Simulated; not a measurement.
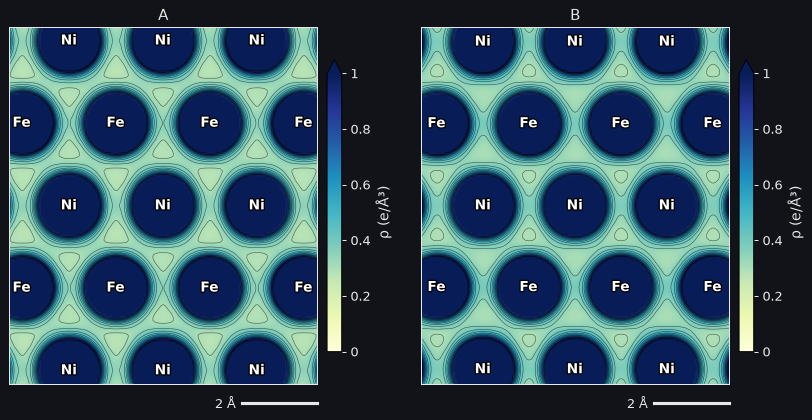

FeNi. The valence electron density of two cells that differ in size and shape, on the (101̄) plane of each (indices in the axes of the calculation cell), at one length scale and on one colour scale; one has 10.6 and the other 11.0 Å³ an atom.

Space group P4/mmm; spin-polarised.

All numbers below come from Kohn-Sham DFT of a periodic cell, PBEsol, built-in PAW.

The density is the valence pseudo-density of a PAW calculation; it isn't the true density close to the nuclei.

The larger cell:

```
Ni Fe
1.0
     2.48234    0.00000    0.00000
     0.00000    2.48234    0.00000
     0.00000    0.00000    3.58200
Ni Fe
1 1
Direct
  0.50000 0.50000 0.50000
  0.00000 0.00000 0.00000
```

The smaller cell: a = 2.432 Å, b = 2.432 Å, c = 3.582 Å, α = 90.00°, β = 90.00°, γ = 90.00°.

Which panel shows the smaller cell, and what does the compression change?

Panel B is the smaller cell, by 4 % in volume. From the larger cell to the smaller, the shortest Fe–Ni contact goes from 2.51 to 2.48 Å; Fe–Fe goes from 2.48 to 2.43 Å, and the density at its midpoint from 0.35 to 0.38 e/Å³; Ni–Ni goes from 2.48 to 2.43 Å, and the density at its midpoint from 0.35 to 0.38 e/Å³; the pressure goes from −5 to 3.3 GPa; the largest moment (Fe) goes from 2.6 to 2.5 μB.

Two timed runs behind this (PBEsol single point; inputs of 2 atoms) took 4.3 s of wall time each, on 2 threads of Intel Xeon Platinum 8259CL (Skylake/Cascade Lake). Launch command: `dft run input.yaml --threads 2 --pin off --max-ram 5632MiB --backend cpu --events-out ev --progress --plain --runs-dir out`. The hosts were shared, so the times are rough. The program was a development build.
